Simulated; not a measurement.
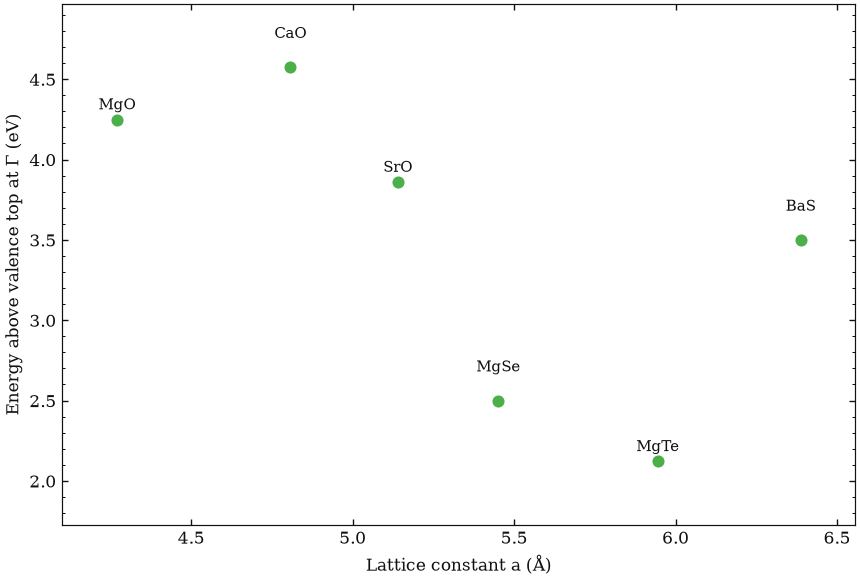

Lowest conduction level at Γ, counted from the valence-band top at Γ, for six rocksalt crystals against the lattice constant, each in its database cell. All by the program with PBEsol, without spin-orbit coupling, no moments; potentials: built-in PAW set (MgO, SrO, MgSe and BaS); built-in PAW earlier set (CaO); built-in PAW (MgTe).

Does the value at Γ follow the lattice constant?

Answer. Loosely: it tends to fall by about 0.8 eV per Å (correlation −0.64). More than one element changes from compound to compound, so size isn't the only cause. The lowest value is 2.12 eV (MgTe) and the highest 4.57 eV (CaO).

| compound | a (Å) | k mesh | Γ (eV) | smallest gap found (eV) |
| --- | --- | --- | --- | --- |
| MgO | 4.270 | 10×10×10 | 4.25 | 4.25 |
| CaO | 4.807 | 10×10×10 | 4.57 | 3.55 |
| SrO | 5.140 | 8×8×8 | 3.86 | 3.20 |
| MgSe | 5.451 | 8×8×8 | 2.50 | 1.77 |
| MgTe | 5.945 | 8×8×8 | 2.12 | 0.44 |
| BaS | 6.388 | 8×8×8 | 3.50 | 2.08 |

The PAW data sets were made with another functional. LDA, GGA and most meta-GGA functionals understate gaps. Spin-orbit coupling is left out, which matters for Ba, Te and Se. CaO: the cell is a database's computed one. The usual form of MgTe is wurtzite or NiAs-type. In CaO, SrO, MgSe, MgTe and BaS the smallest gap lies off the points plotted.

Time and hardware: 6 timed runs behind this (inputs of 2 atoms) needed 0.88 to 8.2 s of wall time each (median 3.2 s), on 1 to 2 threads of various AMD EPYC and Arm Neoverse processors (where recorded). For example: PBEsol band structure, 0.88 s on 2 threads. Some hosts were shared with other jobs. The program was a development build.
